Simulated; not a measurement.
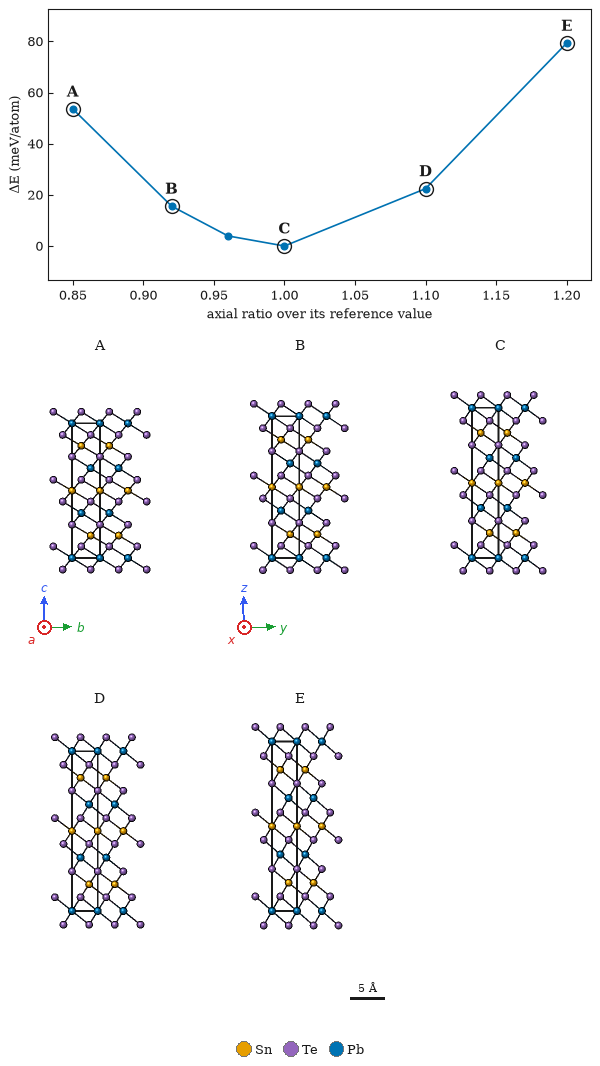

A scan of solid SnTe₂Pb (R-3m): the ratio of the cell's length along z to its lengths across, counted as 1 for the reference, is changed at fixed volume (a c/a path), with the atoms kept at their fractional coordinates. x, y and z are the Cartesian axes of the input. The lettered frames are marked on the plot. Style: ball-and-stick. Shown: the conventional cell (3 times the calculation's cell), repeated 2 × 2 × 1 with one cell outlined, along the a axis. Lengths and directions refer to the drawn axes.

The calculation used an electronic-structure code, DFT LDA, scalar-relativistic, plane waves, PAW. Set-up: plane-wave cutoff 420 eV; k-point mesh 9 × 9 × 9; occupations gaussian; smearing width 0.03 eV; no spin polarisation. Energies (free energies at the smearing named) are counted from the cell as listed in its source, which wasn't relaxed.

Q: Describe the profile.

A: Of the computed points the lowest is at the relative ratio 1.00, 0.0 meV/atom. The end points stand at 53.5 meV/atom (0.85) and 79.3 meV/atom (1.20). The unrelaxed reference is under a pressure of −2.9 GPa. The distortion keeps the space group R-3m. At the relative ratio 1.20 the cell of the drawing goes a 4.564 → 4.295 Å, b 4.564 → 4.295 Å, c 22.376 → 25.268 Å. The band gap on the mesh, 0.36 eV in the reference, closes at 0.85, 0.92, 1.10, 1.20.

Run times: 6 of the runs behind this (LDA single point; inputs of 4 atoms) needed 26 to 31 s of wall time each (median 28 s), on one thread (processor not recorded). Launch command: `dft run input.yaml --threads 1 --pin off --max-ram 1228MiB --backend cpu --events-out ev --progress --plain --runs-dir out`. The program was a development build.
